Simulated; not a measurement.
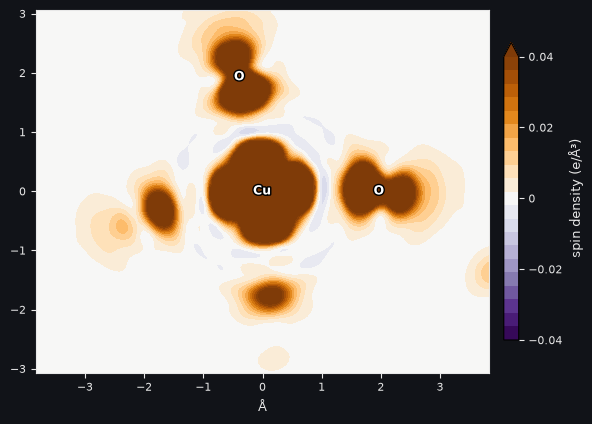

Cu on a gallium site in Ga2O3 (40-site supercell, charge −1 at the neutral defect's positions). Spin density (up less down): a map on a plane through the defect site (centre) and two of its neighbours; periodic copies of the defect may show near the edges.

Host space group R-3c; k mesh 3×3×3, Gaussian smearing of 0.05 eV; spin-polarised; the charge is compensated by a uniform background, with no correction for the cell's size. The host cell comes from a database of computed structures, not from a measurement. Periodic copies of the defect are only 7.3 Å apart, so its states may overlap. The defect started at one place with small seeded moments; other sites and spin states weren't tried.

Method: DFT PBE, scalar-relativistic, plane waves, PAW.

In a PAW calculation such maps are meaningful between the atoms, not at the nuclei.

What does the spin density show?

The supercell carries 1.0 μB.
- The unpaired spin is localised: about 95 % of it stands above the even share that like atoms far from the site hold, and about 95 % lies on the seven atoms within 2.1 Å of the site, out of 40. The largest shares are on the Cu atom at the site (65 %) and six O atoms 2.0 Å from the site (30 % together).
- Shares are sums over atomic cells sized by the Bader volumes, so neighbours' cells catch the tails of the central atom's orbitals, and their own moments can be near zero or opposite.

Run times: 2.6 min (charged defect) and 3.9 s (perfect supercell), on 4 threads of Intel(R) Xeon(R) 6975P-C (Granite Rapids) (shared host).
